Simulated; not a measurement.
**Mo₁₃S₂₄ (charge +1): single-point calculation**

Mo₁₃S₂₄ (defect cell, 37 atoms in the cell, total charge +1), computed with DFT, PBE, dispersion d3bj, plane waves, PAW, spin-polarised.

The structure derives from a Materials Project entry. The run did not end well.

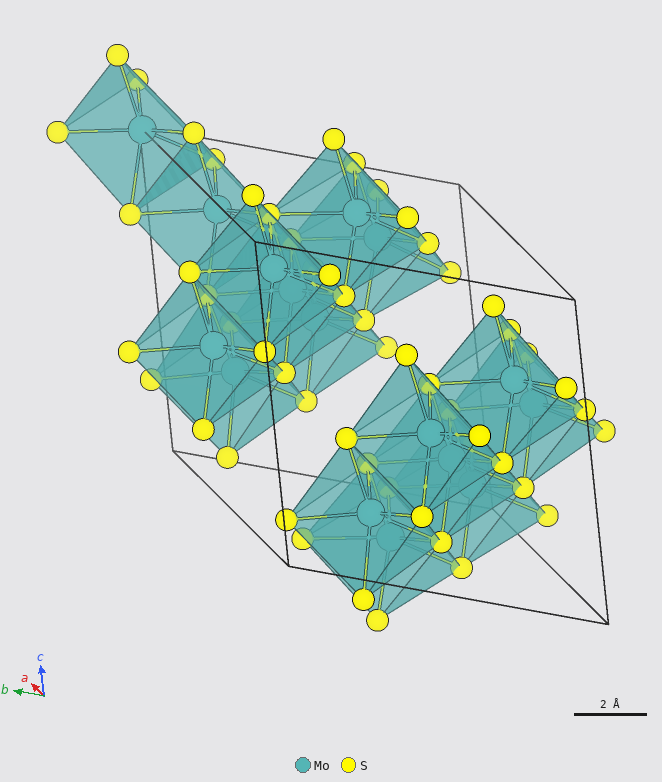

The structure as given in the input (polyhedral view of the cell of the calculation, seen at an oblique angle; polyhedra are completed across the faces of the cell). An atom can appear more than once, as a periodic image.

### Input file
```yaml
crystal:
  lattice:
    - [3.1494702786, 5.4550425393, -6.6451646516]
    - [3.1494702785, -5.4550425393, -6.6451646516]
    - [-6.298940557, 1.0e-10, -6.6451646516]
  atoms:
    - { symbol: Mo, position: [0.5026575242, 0.4997778537, 0.0006649899] }
    - { symbol: Mo, position: [0.166888813, 0.1640091424, 0.6660016768] }
    - { symbol: Mo, position: [0.3333333333, 0.8385680284, 0.8280986383] }
    - { symbol: Mo, position: [0.3333333333, 0.3333333333, 0.3333333333] }
    - { symbol: Mo, position: [0.8280986383, 0.3333333333, 0.8385680284] }
    - { symbol: Mo, position: [0.4997778537, 1.0006649899, 0.5026575242] }
    - { symbol: Mo, position: [0.1640091424, 0.6660016768, 0.166888813] }
    - { symbol: Mo, position: [-0.0065056215, 0.9934943785, -0.0065056215] }
    - { symbol: Mo, position: [0.6731722882, 0.6731722882, 0.6731722882] }
    - { symbol: Mo, position: [0.0006649899, 0.5026575242, 0.4997778537] }
    - { symbol: Mo, position: [0.6660016768, 0.166888813, 0.1640091424] }
    - { symbol: Mo, position: [0.8385680284, 0.8280986383, 0.3333333333] }
    - { symbol: S, position: [0.4298010816, 0.5923620957, 0.7536752956] }
    - { symbol: S, position: [0.0873706927, 0.2562992877, 0.4209588698] }
    - { symbol: S, position: [0.2560526718, 0.920662161, 0.5846887637] }
    - { symbol: S, position: [0.2562992877, 0.4209588698, 0.0873706927] }
    - { symbol: S, position: [0.7536752956, 0.4298010816, 0.5923620957] }
    - { symbol: S, position: [0.4209588698, 0.0873706927, 0.2562992877] }
    - { symbol: S, position: [0.0861747972, 0.7443272244, 0.9127555141] }
    - { symbol: S, position: [0.9127555141, 0.0861747972, 0.7443272244] }
    - { symbol: S, position: [0.5923620957, 0.7536752956, 0.4298010816] }
    - { symbol: S, position: [0.920662161, 0.5846887637, 0.2560526718] }
    - { symbol: S, position: [0.5846887637, 0.2560526718, 0.920662161] }
    - { symbol: S, position: [0.7443272244, 0.9127555141, 0.0861747972] }
    - { symbol: S, position: [0.2457077969, 0.4103673789, 0.579295974] }
    - { symbol: S, position: [0.9129913711, 0.074304571, 0.2368655851] }
    - { symbol: S, position: [0.0819779029, 0.7460045057, 0.4106139948] }
    - { symbol: S, position: [0.074304571, 0.2368655851, 0.9129913711] }
    - { symbol: S, position: [0.579295974, 0.2457077969, 0.4103673789] }
    - { symbol: S, position: [0.2368655851, 0.9129913711, 0.074304571] }
    - { symbol: S, position: [0.9223394423, 0.5804918694, 0.7539111526] }
    - { symbol: S, position: [0.7539111526, 0.9223394423, 0.5804918694] }
    - { symbol: S, position: [0.4103673789, 0.579295974, 0.2457077969] }
    - { symbol: S, position: [0.7460045057, 0.4106139948, 0.0819779029] }
    - { symbol: S, position: [0.4106139948, 0.0819779029, 0.7460045057] }
    - { symbol: S, position: [0.5804918694, 0.7539111526, 0.9223394423] }
    - { symbol: Mo, position: [0.8333333333, 0.8333333333, 0.8333333333], spin: 3.0 }
  host:
    lattice:
      - [3.1494702785, 0.0, 0.0]
      - [-1.5747351392, 2.7275212697, 0.0]
      - [0.0, 0.0, 6.6451646516]
    atoms:
      - { symbol: Mo, position: [0.0, 0.0, 0.0] }
      - { symbol: S, position: [0.3333333333, 0.6666666667, 0.2357795151] }
      - { symbol: S, position: [0.3333333333, 0.6666666667, 0.7642204849] }
total_charge: 1
basis:
  ecutwfc: 420
  xc_grid: 2
kpoints:
  mp_grid: { grid: [2, 2, 2], shift: [0.5, 0.5, 0.5] }
hamiltonian:
  xc: pbe
  dispersion: d3bj
scf:
  occupations: { method: gaussian, width: 0.01 }
  max_iter: 2
output:
  forces: true
  eigenvalues: true
magnetization:
  spin_polarized: true
```

Launched with:
```bash
dft run input.yaml --threads 4 --pin off --max-ram 10240MiB --backend cpu --events-out ev --progress --plain --runs-dir out
```

### Log
```
Engine: dft, x86_64-unknown-linux-gnu
Pseudopotentials: kind: paw
Pseudopotential: Mo, paw, valence charge 14, recommended cutoff 420 eV (normal), Mo.paw
Pseudopotential: S, paw, valence charge 6, recommended cutoff 420 eV (normal), S.paw
Functional definition: PBE
  parameter kappa = 0.804
  parameter beta = 0.06672455060314922
  exchange = pbe_x(kappa = kappa, mu = beta*pi^2/3)
  correlation = pbe_c(beta = beta)
Crystal: 37 atoms, lattice volume = 685.003 Å³
Basis set: ecut = 420 eV, 13397 PW (Γ), exchange–correlation on 128×128×128 points (8 copies of the dense FFT grid, shifted against one another)
Bands: 201, of which v1, the nominal top of the filled ones, is band 163 counted from 1 (162 counted from 0)
Symmetry: 6 space group operations
Space group: R32 (ITA 155), of the structure as read, at distance tolerance 8.8e-5 Å
Magnetic group: BNS 155.45 (UNI 1275), of the structure as read, at distance tolerance 8.8e-5 Å
k-points: 2 of 8
Non-local potential: Mo, projectors of the file, l = 0: 3, l = 1: 2, l = 2: 2, l = 3: 1
Non-local potential: S, projectors of the file, l = 0: 2, l = 1: 2, l = 2: 2
PAW form: soft (Blöchl's): semilocal exchange-correlation on the pseudo side does not see the compensation charge
PAW one-centre angular grid: Mo, 590 points (default); XC on 64 Gauss nodes
PAW one-centre angular grid: S, 110 points (default); XC on 64 Gauss nodes
Initial density: superposition of atomic densities (chi_scale 0.1, normalization cell)
Starting moments: Σ|m| = 3 μB on 1 of 37 sites
Initial wavefunctions: pseudopotential atomic-orbital guess
Functional: x = pbe(κ = 0.804, μ = 0.2195149727645171), c = pbe(β = 0.06672455060314922)
SCF iter   1: F=—  HF=-86146.750280 eV  |F-HF|=—  |Δ(HF+E_count)|=         —  Δρ=4.21e-2 (↑4.21e-2 ↓3.90e-2)  dr2=6.00e1  dr2_m=6.53e-1  M=1.001 μB ∫|m|=1.718 μB  β_m=0.30  ethr=3.10e-3  ⟨swp⟩=8.8  Hψ=8454  notcnv=0
Mixer restart at iter 1: flushing history
preconditioner: auto → Resta (q_TF=auto, 2.409 Å⁻¹)  ε∞=7.3  [insulator: Δε(μ)=0.042 eV  Ē_g=8.370 eV  σ=0.010 eV  W_gap=1.00  n_scr=160 (ndim 8)  ℏωp=21.1 eV  f_vac=0.044  D(μ)=0.35/eV (n_scr^D=0)  ε∞_Penn≈7.3]
spin=Collinear: Resta preconditioning applied to the charge; magnetization (m = ρ↑ − ρ↓) channel mixes plain (no charge-response kernel on spin).
SCF iter   2: F=—  HF=-86135.785274 eV  |F-HF|=—  |Δ(HF+E_count)|=    1.10e1  Δρ=2.24e-2 (↑2.24e-2 ↓1.97e-2)  dr2=1.24e1  dr2_m=3.83e-1  M=1.000 μB ∫|m|=1.609 μB  β_m=0.40  ethr=3.10e-3  ⟨swp⟩=9.8  Hψ=6443  notcnv=0
Error: did not converge after 2 iterations: dr2 = 1.24e1 (threshold 1.00e-7), under the density mixer `msr1`, which `scf.mixing.algorithm: auto` chose by the deck's other keys (type `scf.mixing.algorithm: msr1` to keep it); raise `scf.max_iter`, which need not help a stalled SCF, or adjust the mixing (`scf.mixing`) or, under a smearing, its width (`scf.occupations.width`, in either direction: another width is another result); this SCF holds its density and magnetisation to the symmetry operations that it keeps, and cannot end on a state that breaks one of them: if the state sought breaks one, re-run with `crystal.symmetry.detect: false`, without `crystal.symmetry.time_reversal: true`, on a non-collinear deck whose state breaks time reversal, with `crystal.symmetry.time_reversal: false` beside it (there exact exchange or a DFT+U term alone can polarise the run; a magnetic state wants starting moments), where the deck allows it (that run may end on another state, and need not converge either); the iterations of this SCF solved its open shells (`scf.mixing.spin_hold`): under `scf.lower_state_search: off` none does, but the run then seeks no lower state either and can end higher; this run sums exchange and correlation on more points than the dense box has (`basis.xc_grid`), where a deck that converges on the dense box may not converge: try another level (where the key is left out runs that use forces, runs that use the stress, dielectric runs by a finite field, finite-displacement phonons, runs of phonons.displacement_patterns under a GGA or a meta-GGA, phonons by method: dfpt, dielectric runs by the response, runs on support functions, runs on PAW files under a meta-GGA or a hybrid on one, runs at kind: all_electron or under a hybrid on a GGA, runs under a text's formulas of a gradient, and runs on PAW files that evaluate rPW86 or Becke's exchange or LYP's correlation can take a finer level, which can go by the root key accuracy; a number is taken as typed), or, where it is served, `1`, the dense box, on which forces and the stress change with where the atoms sit on the grid; a lower level also moves a field's Born charges, by the response (dielectric, § Limitations, in the input reference) or by a finite field; under a meta-GGA, try another mixer (`scf.mixing.algorithm: anderson` or `broyden`); mind that the stability of the state on which such a run converges can go unchecked at the default of `scf.lower_state_search`; see `basis.xc_grid`, Limitations — the other mixer that `auto` picks from is left to try (`scf.mixing.algorithm: broyden`); it can need more iterations, either can converge an SCF that the other leaves open, and the two can end on different states; the input reference at `scf.mixing.algorithm` says more, and from which start to try it
```

### What the run reported

| quantity | value |
| --- | --- |
| outcome | not converged |
| hardware | 4 threads of Intel Xeon (Sapphire Rapids), 32 GiB of memory available, shared host |
| wall time | 13 s (CPU time 51 s) |
| peak memory | 2.6 GiB |

### Diagnosis

This input holds a deliberate fault: too few SCF iterations. The cap is below what the field needs. The run did not converge: “did not converge after 2 iterations: dr2 = 1.24e1 (threshold 1.00e-7), under the density mixer `msr1`, which `scf.mixing.algorithm: auto` chose by the deck's other keys (type `scf.mixing.algorithm: msr1` to keep it) …” Its last values aren't those of a finished run.
